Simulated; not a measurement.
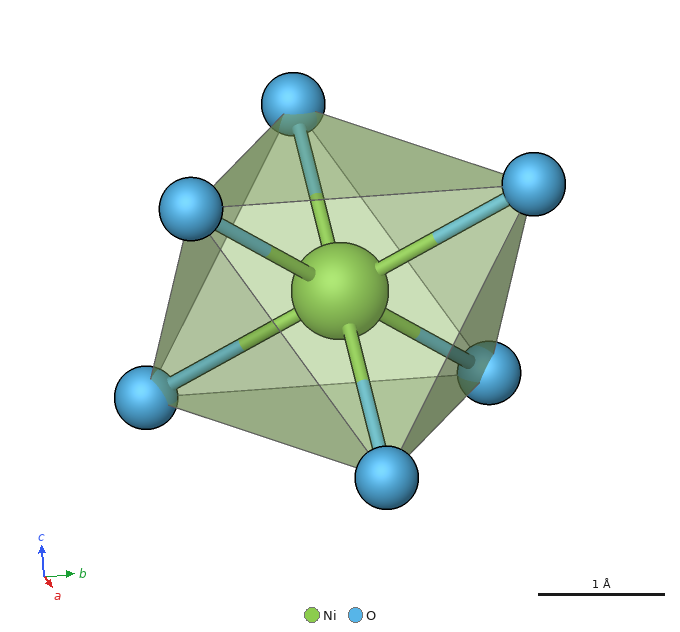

Coordination of Ni in NiO₂ (C2/m). Continuous shape measures are computed against ideal polyhedra (0 is ideal; above about 3 the distortion is strong). Source: a calculation's input that goes back to an entry of the Crystallography Open Database (an earlier step may have relaxed or displaced it).

Question: Name the coordination polyhedron and say how regular it is.

Answer: NiO6: a slightly distorted octahedron (coordination number 6, S = 0.20; next best trigonal prism, S = 16.4).

Question: Does the central atom sit at the centroid of its ligands?

Answer: Yes, to within 0.01 Å; the site symmetry is 2/m.

Question: How long are the bonds?

Answer: 4 × Ni–O 1.92 Å and 2 × Ni–O 1.95 Å. The next neighbour, not counted, lies at 2.81 Å.

Cost: the PBE+U single point behind this (3 atoms in its input) needed 3.2 min of wall time on one thread of Intel Xeon Platinum 8375C (Ice Lake), with a peak memory of 1.2 GiB. The host was shared, so the time is rough. The program was a development build.
